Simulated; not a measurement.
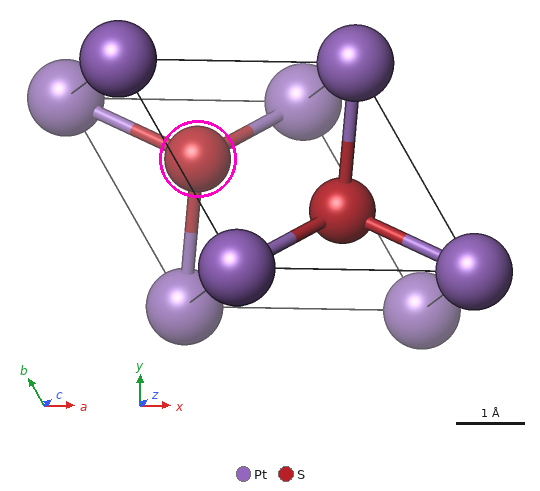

A scan of a crystal of PtS₂ (P-3m1): S2 (one in each cell of 3 atoms) is moved over the plane of the Cartesian directions x and y, all else fixed. The picture shows the reference cell. The ringed atoms are those of the scanned coordinate. The picture is a ball-and-stick view of the cell of the calculation, seen nearly along the normal of the scanned plane.

All numbers below come from DFT PBEsol, scalar-relativistic, plane waves, PAW. Set-up: plane-wave cutoff 420 eV; k-point mesh 12 × 12 × 8; occupations gaussian; smearing width 0.05 eV; no spin polarisation. Energies (free energies at the smearing named) are counted from the cell as listed in its source, which wasn't relaxed.

```
Pt S
1.0
     3.54320    0.00000    0.00000
    -1.77160    3.06850    0.00000
     0.00000    0.00000    5.03880
Pt S
1 2
Direct
  0.00000 0.00000 0.00000
  0.33333 0.66667 0.25000
  0.66667 0.33333 0.75000
```

**What energies does the calculation give on a grid with rows −0.20, −0.10, 0.00, 0.10, 0.20 and columns −0.20, −0.10, 0.00, 0.10, 0.20 (displacement along x (Å); displacement along y (Å))?**

Rows: displacement along x (Å); columns: displacement along y (Å); values in meV/cell.

```
       −0.20  −0.10  0.00  0.10  0.20
−0.20    301    185   171   243   386
−0.10    219     80    43    90   208
 0.00    192     45     0    40   150
 0.10    219     80    43    90   208
 0.20    301    185   171   243   386
```

In pairs of (displacement along x (Å); displacement along y (Å)): the lowest computed point lies at (0.00, 0.00) (0 meV/cell), the highest at (−0.20, 0.20), (0.20, 0.20) (386 meV/cell).  Over the ranges scanned the energy rises by about as much along both axes.

Limits of the set-up: without a dispersion correction the spacing of layers or molecules that only dispersion holds together is unreliable.

Timing: 15 of the runs behind this (PBEsol single point; inputs of 3 atoms) took 9.3 to 67 s of wall time each (median 59 s), on one thread of Arm Neoverse V1. Launch command: `dft run input.yaml --threads 1 --pin off --max-ram 2560MiB --backend cpu --events-out ev --progress --plain --runs-dir out`. The hosts were shared, so the times are rough. The program was a development build.
